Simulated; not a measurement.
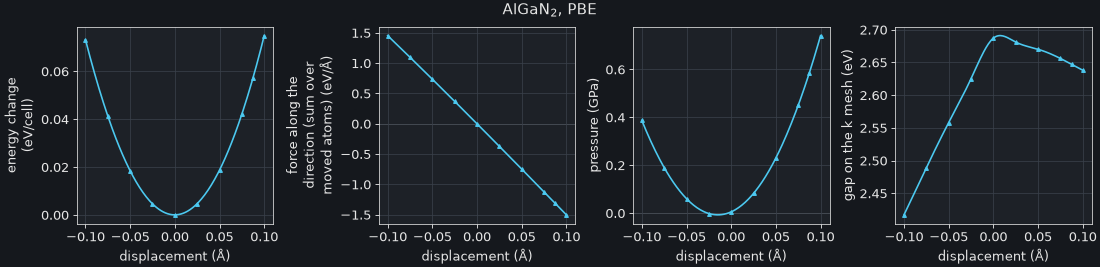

Calculation: one atom of a crystal moved along a line, all else fixed, by plane-wave density functional theory with PAW datasets, free energies less that of the undisturbed cell, pressure positive in compression; scalar-relativistic. Level: PBE, no spin polarisation.

```csv
setting,value
wave cutoff,420 eV
k mesh,12×12×6
occupations,Gaussian
smearing width,0.05 eV
k shift,"(0, 0, 0) (mesh steps)"
start,relaxed
moved atom,2
direction,"(0.5774, 0.5774, 0.5774) (Cartesian unit vector)"
```

Structure:
```
CELL_PARAMETERS angstrom
3.17222 0.00000 0.00000
-1.58611 2.74722 0.00000
0.00000 0.00000 5.14278
ATOMIC_POSITIONS crystal
Al 0.00000 0.00000 0.99930
Ga 0.66667 0.33333 0.49727
N 0.66667 0.33333 0.11166
N 0.00000 0.00000 0.62817
```

**Figure.** Energy change, force along the direction (sum over moved atoms), pressure and gap on the k mesh against displacement for AlGaN₂, space group P3m1 (No. 156).

The energy rises on both sides of the starting structure, which is therefore the lowest of these points. The energy change is 0.0732 eV/cell at displacement −0.1000 Å and 0.0749 eV/cell at 0.1000 Å; the lowest computed point is at displacement 0.0000 Å (0.0000 eV/cell), and no other minimum shows. The force along the direction (sum over moved atoms) falls from 1.45 eV/Å at displacement −0.1000 Å to −1.50 eV/Å at 0.1000 Å, and changes sign near 0.000 Å. The pressure goes from 0.387 GPa at displacement −0.1000 Å to 0.741 GPa at 0.1000 Å, not monotonically, with a low of −0.002 GPa at −0.0250 Å. The gap on the k mesh stays open and runs from 2.417 eV at displacement −0.1000 Å to 2.638 eV at 0.1000 Å, with its largest value, 2.687 eV, at 0.0000 Å.

Time and hardware: 10 of the runs behind this (PBE single point; inputs of 4 atoms) needed 4.8 to 19 s of wall time each (median 14 s), on one thread of Intel Xeon 6975P-C (Granite Rapids). Launch command: `dft run input.yaml --threads 1 --pin off --max-ram 2560MiB --backend cpu --events-out ev --progress --plain --runs-dir out`. The hosts were shared with other jobs. The program was a development build.
